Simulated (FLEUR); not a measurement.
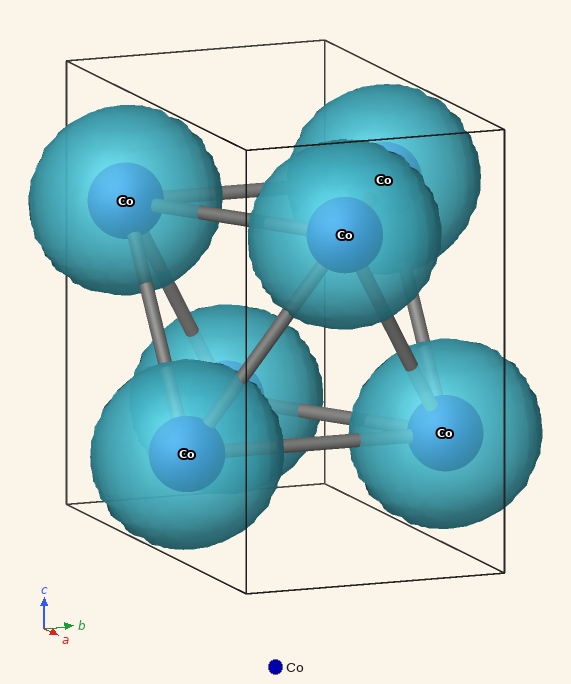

Co. Isosurface of the electron density at 0.8 e/Å³ (cyan), seen slightly off an axis. Sticks mark near contacts.

Space group C2/m (the symbol depends on the tolerance); a structure from a database of computed crystals, not necessarily the ambient phase; changed on purpose from its base cell (atoms moved at random by about 0.05 A); spin-polarised.

Computed with FLEUR, Kohn-Sham DFT of a periodic cell, PBE, all-electron.

### Which contacts does the surface bridge?

At this value the density breaks into separate islands. It bridges none of the near contacts. It is pinched off along the shortest Co–Co (2.45 Å) and Co–Co (2.49 Å) contacts. On the grid the lowest density along these lines, outside the cores, is 0.37 e/Å³ (Co–Co, 2.45 Å) and 0.34 e/Å³ (Co–Co, 2.49 Å).

### How are the moments arranged in this solution?

Parallel moments (a ferromagnetic arrangement) in this solution; site moments Co: +1.7 μB (×4) in one cell of 4 atoms.

Timing: the PBE single point behind this (2 atoms in its input) took 33 min of wall time on one thread of Arm Neoverse V1. The command was `inpgen -f crystal.txt -profile fastHighL; fleur_MPI`. The host was shared with other jobs, which can slow a run.
